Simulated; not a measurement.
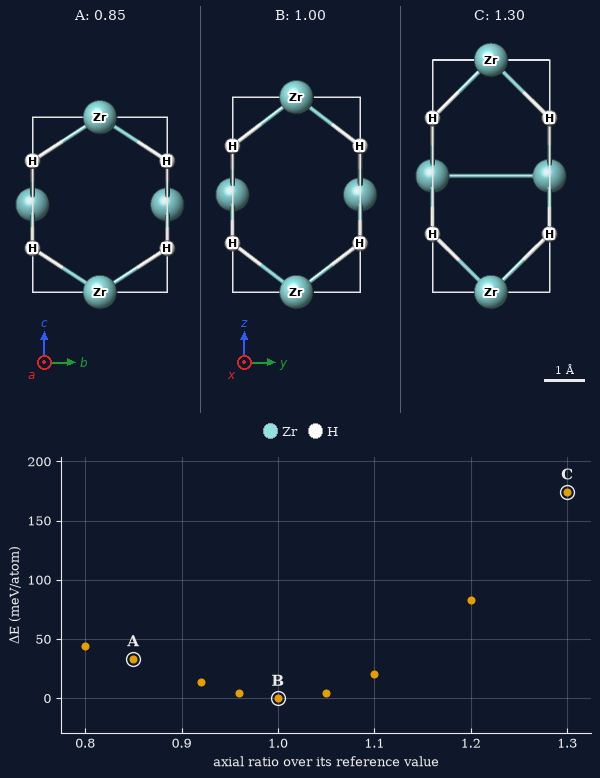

A scan of crystalline ZrH (P4_2/mmc): the ratio of the cell's length along z to its lengths across, counted as 1 for the reference, is changed at fixed volume (a c/a path), with the atoms kept at their fractional coordinates. x, y and z are the Cartesian axes of the input. The lettered frames are marked on the plot. A ball-and-stick model of the cell of the calculation, seen along the a axis.

Method: DFT r2SCAN, scalar-relativistic, plane waves, PAW. Set-up: plane-wave cutoff 500 eV; k-point mesh 16 × 16 × 12; occupations gaussian; smearing width 0.15 eV; no spin polarisation. Energies (free energies at the smearing named) are counted from the cell as listed in its source, which wasn't relaxed.

Q: Read off the main features of the energy profile.

A: Of the computed points the lowest is at the relative ratio 1.00, 0.0 meV/atom. The unrelaxed reference is under a pressure of 1.0 GPa. The distortion keeps the space group P4_2/mmc. At the relative ratio 1.30 the cell of the drawing goes a 3.243 → 2.971 Å, b 3.243 → 2.971 Å, c 4.948 → 5.894 Å.

Cost: 9 of the runs behind this (r2SCAN single point; inputs of 4 atoms) took 25 to 37 s of wall time each (median 34 s), on one thread of Arm Neoverse V2. Launch command: `dft run input.yaml --threads 1 --pin off --max-ram 2560MiB --backend cpu --events-out ev --progress --plain --runs-dir out`. The hosts were shared, so the times are rough. The program was a development build.
